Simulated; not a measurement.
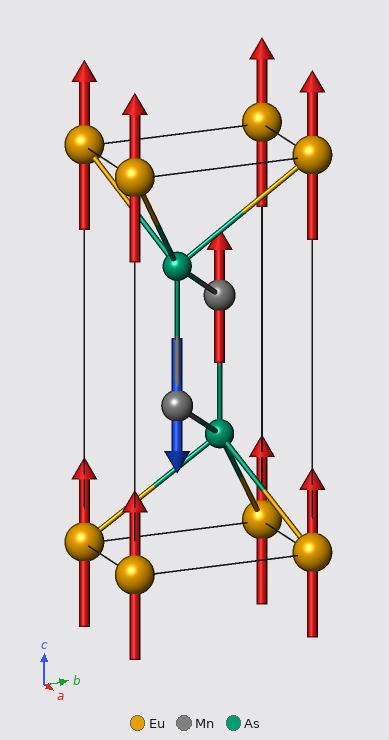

This ball-and-stick model is shown slightly off an axis. The simulation cell is drawn as a box. Arrows are the site magnetic moments above 0.25 μB (those induced on non-metal atoms are left out); longer means larger, and red and blue are up and down (without spin-orbit coupling the axis itself is arbitrary).

This is the state reached for EuMn₂As₂. Calculation details: DFT PBE, scalar-relativistic, plane waves, PAW; a plane-wave cutoff of 420 eV, an 8×8×4 grid in reciprocal space, Gaussian smearing of 0.05 eV, collinear spins.

**Characterise the magnetic order.**

Ferrimagnetic (within this cell). Site moments: 1 Eu +6.7 μB, 1 Mn +3.3 μB and 1 Mn −3.3 μB. The net spin moment of the whole cell is 6.9 μB.

Starting structure: a structure based on an entry of the Crystallography Open Database. It was relaxed at fixed volume with DFT PBE, scalar-relativistic, plane waves, PAW.

Time and hardware: the PBE fixed-volume relaxation behind this (5 atoms in its input) took 44 s (wall time) on 4 threads of AMD EPYC 7R43 (Zen 3), with a peak memory of 0.74 GiB. The host was shared with other jobs. The program was a development build.
